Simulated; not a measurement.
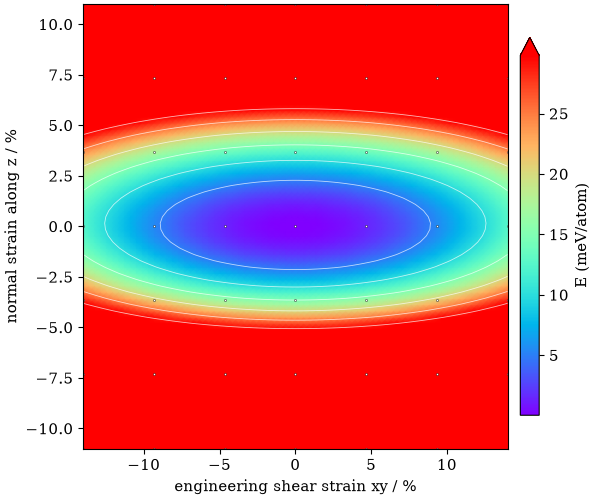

NaHF2 (R-3m, No. 166; 4 atoms in the cell). The energy is mapped over two homogeneous strains (x along [1 0 0], y along [1 2 0], z along [0 0 1] of the conventional cell). Coordinates scanned: (1) engineering shear strain xy; (2) normal strain along z. Nothing is relaxed (fractional coordinates fixed). The grid has 7 × 7 points; 28 points were computed and 21 follow by symmetry. Points are written as (first, second). All energies are given in meV/atom relative to the lowest grid point. Theory: DFT PBEsol+D3(BJ), scalar-relativistic, plane waves, PAW. Settings: cutoff 520 eV, k-mesh 9×9×9, gaussian smearing 0.05 eV, no spin polarisation.

The picture shows a smooth colour map with a few white contour lines, dots at the grid points, one colour for all values above the top of the scale. Between grid points the surface is interpolated.

**Where is the minimum, and how stiff is the crystal against these two strains (in GPa)?**

The interpolated minimum is at 0.0 % and 0.0 %. Divided by the cell volume of 46.5 Å³, the second derivatives of the energy there are about 17 GPa along the first strain and 280 GPa along the second, with a cross term of about 0 GPa (clamped ions). Round the minimum the two coordinates are nearly uncoupled.

Timing: the run behind this (4 atoms in its input) took 12 min of wall time on one thread of Arm Neoverse N1. Command: `dft run input.yaml --threads 1 --pin off --max-ram 2048MiB --backend cpu --events-out ev --progress --plain --runs-dir out`. The host was shared with other jobs. The program was a development build.
